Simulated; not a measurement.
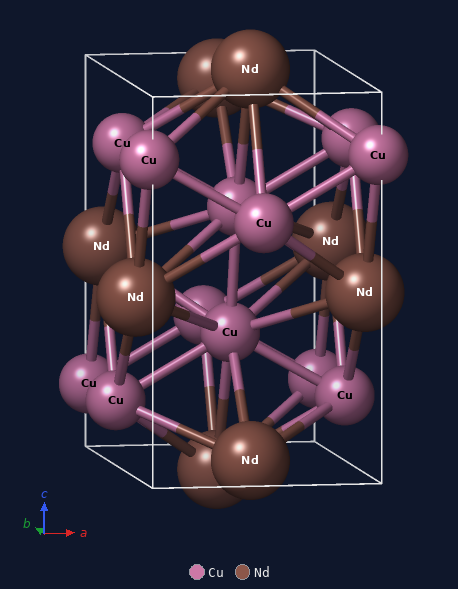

Drawn in the ball-and-stick manner and seen slightly off an axis. The wireframe shows the conventional unit cell.

The box has a = 4.364 Å, b = 7.001 Å, c = 7.386 Å, α = 90.00°, β = 90.00°, γ = 90.00°.

Question: Count the atoms and give the formula.

Answer: NdCu2. The cell holds 4 Nd, 8 Cu, counting shared atoms by their share.

Question: To which lattice type does it belong?

Answer: Body-centred orthorhombic.

Question: Give the space group.

Answer: Imma (No. 74), with Cu on 8h and Nd on 4e.

Shown is a structure as deposited in the Crystallography Open Database, scaled to 98.7 % of the listed volume, as it stood before any relaxation. It went into a calculation with the program.

Time and hardware: the run behind this (12 atoms in its input) took 23 min (wall time) on 2 threads (processor not recorded). The program was a development build.
